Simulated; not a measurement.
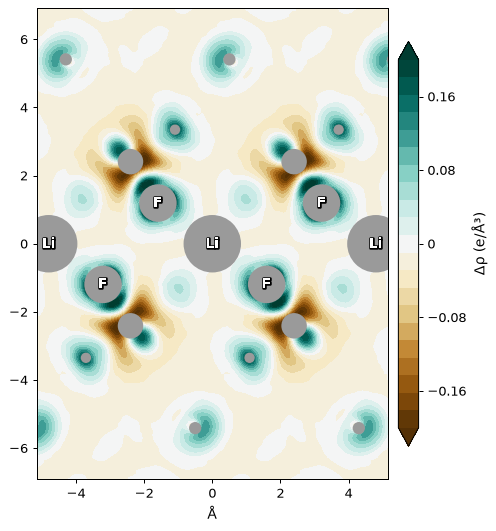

Figure. LiPF$_{6}$. Density of the crystal less the sum of free-atom densities: a map on the (011) plane of the conventional cell, with grey discs over the atomic cores. Cores are masked to 0.8 Å (Li), 0.8 Å (P) and 0.6 Å (F).

Space group R-3; not relaxed (largest force 0.4 eV/Å); the calculation finds a residual pressure of about 7 GPa at this fixed cell. The cell comes from a database of computed structures, not from a measurement.

Level of theory: DFT PBE, scalar-relativistic, plane waves, PAW.

Core electrons are frozen (PAW), so the fields are smoothed inside the atomic spheres.

The calculation's input:

```
crystal:
  lattice:
    - [-2.4012630203, 4.1591095534, 0.0]
    - [-4.8025260406, 0.0, 0.0]
    - [-2.4012630203, 1.3863698511, 4.1537747338]
  atoms:
    - { symbol: Li, position: [0.5, 0.5, 0.5] }
    - { symbol: P, position: [0.0, 0.0, 0.0] }
    - { symbol: F, position: [0.7813682, 0.32608429, 0.77560891] }
    - { symbol: F, position: [0.32608429, 0.1169386, 0.77560891] }
    - { symbol: F, position: [0.1169386, 0.7813682, 0.77560891] }
    - { symbol: F, position: [0.67391571, 0.8830614, 0.22439109] }
    - { symbol: F, position: [0.8830614, 0.2186318, 0.22439109] }
    - { symbol: F, position: [0.2186318, 0.67391571, 0.22439109] }
basis:
  ecutwfc: 420
  fft_grid_basis: typed
kpoints:
  mp_grid: { grid: [9, 9, 8] }
hamiltonian:
  xc: pbe
  pseudopotentials: { kind: paw }
scf:
  occupations: { method: gaussian, width: 0.05 }
output:
  forces: true
  stress: true
  eigenvalues: true
  bader: true
  write_density: true
  volumetric_format: npy
  elf: true
```

Run with:

```sh
dft run input.yaml --threads 1 --pin off --max-ram 3072MiB --backend cpu --events-out ev --progress --plain --runs-dir out
```

The picture shows the conventional cell (a = 4.80 Å, b = 4.80 Å, c = 12.46 Å, α = 90.00°, β = 90.00°, γ = 120.00°).

> Read the map: where is density gained and where lost?

F–P (1.62 Å): Δρ is +0.23 e/Å³ at the midpoint (inside or at the edge of a masked core, so read it with care) (this contact isn't in the plane drawn).
F–Li (1.99 Å): Δρ is +0.02 e/Å³ at the midpoint (close to a masked core, so read it with care).
Over the whole cell, outside the masked cores, the largest gain, 0.36 e/Å³, lies 0.6 Å from a fluorine nucleus and 1.0 Å from a phosphorus one, and the largest loss lies at the edge of the masked core of P.
The rearranged charge, half the integral of |Δρ|, is about 0.19 e an atom.
Bader charges: Li +0.92, P +3.91 and F −0.81 e.

> Does the calculation give a gap?

It is gapped, with a Kohn–Sham gap of 8.3 eV on the k-point mesh.

Cost: the run behind this (8 atoms in its input) needed 3.6 min of wall time on one thread of Arm Neoverse N1, with a peak memory of 0.78 GiB. The host was shared, so the time is rough. The program was a development build.
